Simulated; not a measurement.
```cif
data_structure
_symmetry_space_group_name_H-M 'P 1'
_symmetry_Int_Tables_number 1
_cell_length_a 3.3105
_cell_length_b 3.3105
_cell_length_c 25.7643
_cell_angle_alpha 90.000
_cell_angle_beta 90.000
_cell_angle_gamma 120.000
_cell_volume 244.53
loop_
_atom_site_label
_atom_site_type_symbol
_atom_site_fract_x
_atom_site_fract_y
_atom_site_fract_z
_atom_site_occupancy
Zn1 Zn 0.00000 0.00000 0.21875 1
Zn2 Zn 0.66667 0.33333 0.55208 1
Zn3 Zn 0.33333 0.66667 0.88541 1
In1 In 0.00000 0.00000 0.00307 1
In2 In 0.66667 0.33333 0.33641 1
In3 In 0.33333 0.66667 0.66974 1
Ga1 Ga 0.66667 0.33333 0.12043 1
Ga2 Ga 0.33333 0.66667 0.45377 1
Ga3 Ga 0.00000 0.00000 0.78710 1
O1 O 0.00000 0.00000 0.29520 1
O2 O 0.66667 0.33333 0.62854 1
O3 O 0.33333 0.66667 0.96187 1
O4 O 0.66667 0.33333 0.04470 1
O5 O 0.33333 0.66667 0.37804 1
O6 O 0.00000 0.00000 0.71137 1
O7 O 0.00000 0.00000 0.12102 1
O8 O 0.66667 0.33333 0.45436 1
O9 O 0.33333 0.66667 0.78769 1
O10 O 0.66667 0.33333 0.19682 1
O11 O 0.33333 0.66667 0.53015 1
O12 O 0.00000 0.00000 0.86348 1
```

Space group R3m; a cell that goes back to a database of computed crystals (as listed there, or changed since), not necessarily the ambient phase; started from the database structure prototype, which need not be the ambient phase.

Method: DFT, PBE0, plane waves, PAW.

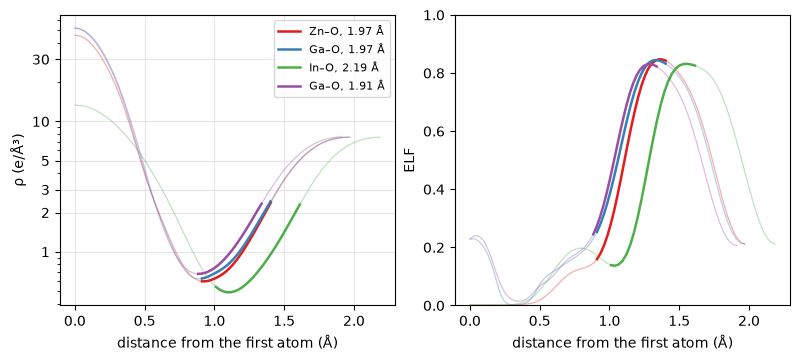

ZnInGaO₄. Valence electron density and electron localisation function along straight lines between neighbouring atoms. Thin, pale parts lie inside the atomic spheres.

Core electrons are frozen (PAW), and the valence fields are smoothed inside the atomic spheres.

Question: What can be read from the curves?

Answer: Zn–O (1.97 Å): the density is about 0.61 e/Å³ at the midpoint; the ELF peaks at about 0.85 in the valence shell of O, 0.6 Å from its nucleus, and is about 0.25 at the midpoint: no shared electron pair shows on this line.
Ga–O (1.97 Å): ρ at the midpoint is about 0.67 e/Å³; the ELF peaks at about 0.85 in the valence shell of O, 0.6 Å from its nucleus, and is about 0.35 at the midpoint.
In–O (2.19 Å): ρ is about 0.49 e/Å³ halfway; the ELF peaks at about 0.85 in the valence shell of O, 0.6 Å from its nucleus, and is about 0.15 at the midpoint: no shared electron pair shows on this line.
Ga–O (1.91 Å): ρ at the midpoint is about 0.7 e/Å³; the ELF peaks at about 0.85 in the valence shell of O, 0.6 Å from its nucleus, and is about 0.35 at the midpoint.

The PBE0 single point behind this (7 atoms in its input) took 2.9 min of wall time on 4 threads of Intel Xeon Platinum 8488C (Sapphire Rapids), with a peak memory of 3.1 GiB. Command: `dft run input.yaml --threads 4 --pin off --max-ram 5529MiB --backend cpu --events-out ev --progress --plain --runs-dir out`. The host was shared, so the time is rough. The program was a development build.
